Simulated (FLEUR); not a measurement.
## Sb: 7 runs along one coordinate

System: Sb (Im-3m, 1 atom in the cell).
Method: Kohn-Sham DFT of a periodic cell, PBEsol, all-electron, no spin polarisation (FLEUR MaX-R8.1 (later development tree)).

The 7 runs differ only in the geometry, by an even scaling of the cell at fixed fractional positions. The structure derives from a Materials Project entry.

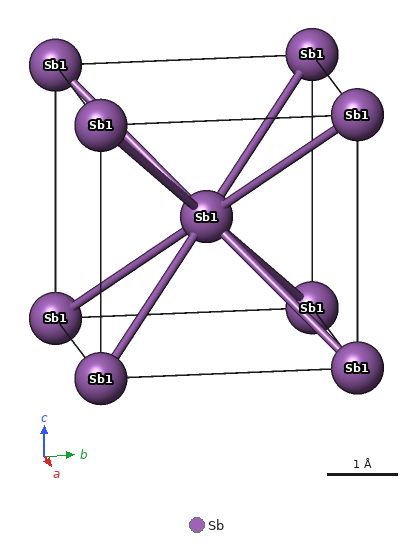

Figure 1. The structure of run 4 (ball-and-stick view of the cell 2 times as large as that of the calculation, set on its symmetry axes, seen slightly off an axis; atoms are numbered from 1 in the order of the input).

## Input of run 4
```
<?xml version="1.0" encoding="UTF-8" standalone="no"?>
<fleurInput fleurInputVersion="0.39">
   <comment>
      Sb                                                                                                  
   </comment>
   <calculationSetup>
      <cutoffs Kmax="4.1" Gmax="12.7" GmaxXC="12.7" numbands="0"/>
      <scfLoop itmax="60" minDistance="0.00001" maxIterBroyd="15" imix="Anderson" alpha="0.05" precondParam="0.0" spinf="2.0" sdNocoIR="T"/>
      <coreElectrons ctail="T" frcor="F" kcrel="0" coretail_lmax="0"/>
      <xcFunctional name="PBEs" relativisticCorrections="F"/>
      <magnetism jspins="1"/>
      <soc l_soc="F" theta="0.0" phi="0.0" spav="F"/>
      <expertModes spex="0" secvar="F"/>
      <geometryOptimization l_f="T" forcealpha="1.0" forcemix="BFGS" epsdisp="0.0005" epsforce="0.0002"/>
      <ldaU l_linMix="F" mixParam="0.05" spinf="1.0"/>
   </calculationSetup>
   <cell>
      <bzIntegration valenceElectrons="21.0" mode="hist" fermiSmearingEnergy="0.00183747">
         <kPointListSelection listName="default-1"/>
         <!-- k-points included here -->
         <xi:include xmlns:xi="http://www.w3.org/2001/XInclude" href="kpts.xml"> </xi:include>
      </bzIntegration>
      <!-- symmetry operations included here -->
      <xi:include xmlns:xi="http://www.w3.org/2001/XInclude" href="sym.xml"> </xi:include>
      <bulkLattice scale="1.0">
         <bravaisMatrix>
            <row-1>   -3.5363217608732280     3.5363217608732280     3.5363217608732280</row-1>
            <row-2>    3.5363217608732280    -3.5363217608732280     3.5363217608732280</row-2>
            <row-3>    3.5363217608732280     3.5363217608732280    -3.5363217608732280</row-3>
         </bravaisMatrix>
      </bulkLattice>
   </cell>
   <atomSpecies>
      <species name="Antimony (Sb)" element="Sb" atomicNumber="51">
         <mtSphere radius="2.66" gridPoints="879" logIncrement="0.015"/>
         <atomicCutoffs lmax="10" lnonsphr="10"/>
         <electronConfig flipSpins="F">
            <coreConfig>(1s1/2) (2s1/2) (2p1/2) (2p3/2) (3s1/2) (3p1/2) (3p3/2) (4s1/2) (3d3/2) (3d5/2)</coreConfig>
            <valenceConfig>(4p1/2) (4p3/2) (5s1/2) (4d3/2) (4d5/2) (5p1/2) (5p3/2)</valenceConfig>
            <stateOccupation state="(5p1/2)" spinUp="0.500000" spinDown="0.500000"/>
            <stateOccupation state="(5p3/2)" spinUp="1.000000" spinDown="1.000000"/>
         </electronConfig>
         <energyParameters s="5" p="5" d="5" f="4"/>
         <lo type="SCLO" l="1" n="4" eDeriv="0"/>
         <lo type="SCLO" l="1" n="4" eDeriv="1"/>
         <lo type="SCLO" l="2" n="4" eDeriv="0"/>
         <lo type="SCLO" l="2" n="4" eDeriv="1"/>
         <lo type="SCLO" l="0" n="5" eDeriv="2"/>
         <lo type="SCLO" l="3" n="4" eDeriv="2"/>
      </species>
   </atomSpecies>
   <atomGroups>
      <atomGroup species="Antimony (Sb)">
         <relPos label="                   1">.0000000000 .0000000000 .0000000000</relPos>
         <force calculate="T" relaxXYZ="TTT"/>
      </atomGroup>
   </atomGroups>
   <output dos="F" band="F" slice="F">
      <checks vchk="F" cdinf="F"/>
      <bandDOS minEnergy="-.5*Htr" maxEnergy="0.5*Htr" sigma="0.015" storeEVData="T"/>
      <vacuumDOS vacdos="F" integ="F" star="F" nstars="0" locx1="0.0" locy1="0.0" locx2="0.0" locy2="0.0" nstm="0" tworkf="0.0"/>
      <unfoldingBand unfoldBand="F" supercellX="1" supercellY="1" supercellZ="1"/>
      <plotting iplot="0" polar="F">
         <plot TwoD="T" vec1="  1.0  0.0  0.0" vec2="  0.0  1.0  0.0" vec3="  0.0  0.0  1.0" zero="  0.0  0.0  0.0" file="plot"/>
      </plotting>
      <chargeDensitySlicing numkpt="0" minEigenval="0.0" maxEigenval="0.0" nnne="0" pallst="F"/>
      <specialOutput eonly="F"/>
      <moessbauerParams electricFieldGradient="T" isomerShift="T" coreHyperfine="T" valenceHyperfine="T"/>
      <magneticCircularDichroism mcd="F" energyLo="-10.0" energyUp="0.0"/>
   </output>
  <!-- We include the file relax.xml here to enable relaxations (see documentation) -->
  <xi:include xmlns:xi="http://www.w3.org/2001/XInclude" href="relax.xml"> <xi:fallback/> </xi:include>
</fleurInput>
```

Command:
```bash
inpgen -f crystal.txt -profile fastHighL; fleur_MPI
```

Run 5 has the same physical settings and fractional positions; its lattice vectors (Å) are:
```
  -1.883734    1.883734    1.883734
   1.883734   -1.883734    1.883734
   1.883734    1.883734   -1.883734
```

## Results, with one run withheld

```csv
run,volume per atom (Å³),"free energy per atom, from the lowest run given (meV)"
1,24.640,22.12
2,25.165,9.50
3,25.689,2.31
4,26.213,0.00
5,26.737,?
6,27.262,8.20
7,27.786,17.90
```

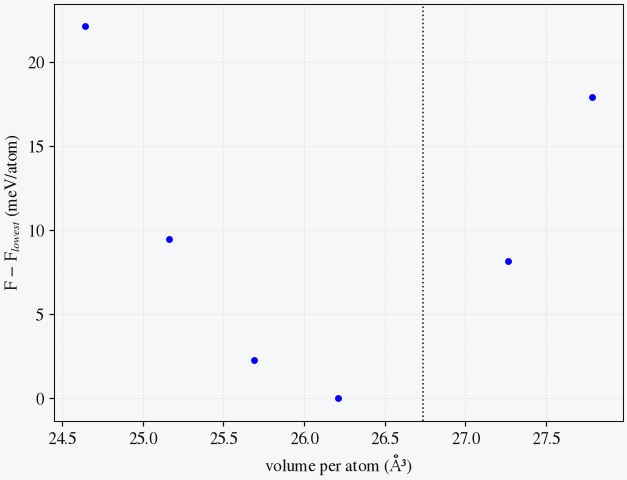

Figure 2. Free energy per atom of the runs given; the dotted line marks run 5.

Fit the runs given and predict run 5.

A cubic polynomial in V^(−2/3) (the Birch–Murnaghan form), fitted to the 6 runs given, misses them by under 0.01 meV per atom. With x = V^(−2/3) − 0.11369 Å⁻², it reads F = 0.13664 + 727.78 x + 9.6582e+05 x² + 1.9391e+05 x³ (meV per atom). At run 5 it gives 2.10 meV per atom, and the run itself gives 2.11. The fit has its minimum at 26.217 Å³ per atom, where V d²F/dV² gives 67.3 GPa: the bulk modulus at this level, since symmetry fixes the shape and the positions.

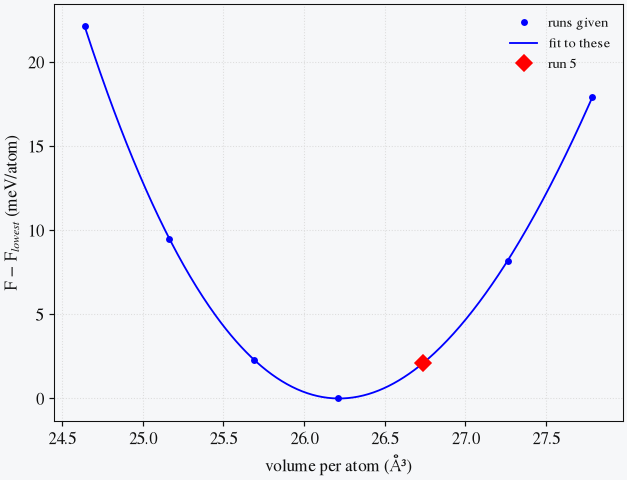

Figure 3. The fit and the withheld run.

## Output (run 5)
```
Welcome to FLEUR        (www.flapw.de)
      MaX-Release 8.1          (www.max-centre.eu)

 ========== k-point set info ==========
 Selected k-point list: default-1
 k-point list type: mesh
 10 x 10 x 10
 Number of k points: 47

 ------------Calculation Setup---------------------------
 Number of MPI-tasks      :            1
 Number of PE/node        :            1
 Number of OMP-threads    :            1
 Most efficient MPI parallelization for:
           1          47
 Additional eigenvalue parallelization possible
 Number of basis functions:          278
 Approximate size of matrices (H+S) per k-point:         0.001 GB
 --------------------------------------------------------

 Iteration:     1   Distance:       4.75612730 me/bohr^3

 Iteration:     2   Distance:       4.45237320 me/bohr^3

 Iteration:     3   Distance:       1.31311039 me/bohr^3

 Iteration:     4   Distance:       0.12455265 me/bohr^3

 Iteration:     5   Distance:       0.11103535 me/bohr^3

 Iteration:     6   Distance:       0.00714959 me/bohr^3

 Iteration:     7   Distance:       0.00155943 me/bohr^3

 Iteration:     8   Distance:       0.00135575 me/bohr^3

 Iteration:     9   Distance:       0.00005284 me/bohr^3

 Iteration:    10   Distance:       0.00002538 me/bohr^3

 Iteration:    11   Distance:       0.00000203 me/bohr^3

 ********************************************************************
 Run finished successfully
 Stop message:
   all done
 ********************************************************************
```

Wall-clock times: PBEsol equation of state (6 runs), 12 to 13 s each; PBEsol single point, 20 s. They ran on one thread of Arm Neoverse V2. The times give a sense of scale, and aren't a controlled comparison. The hosts were shared with other jobs.
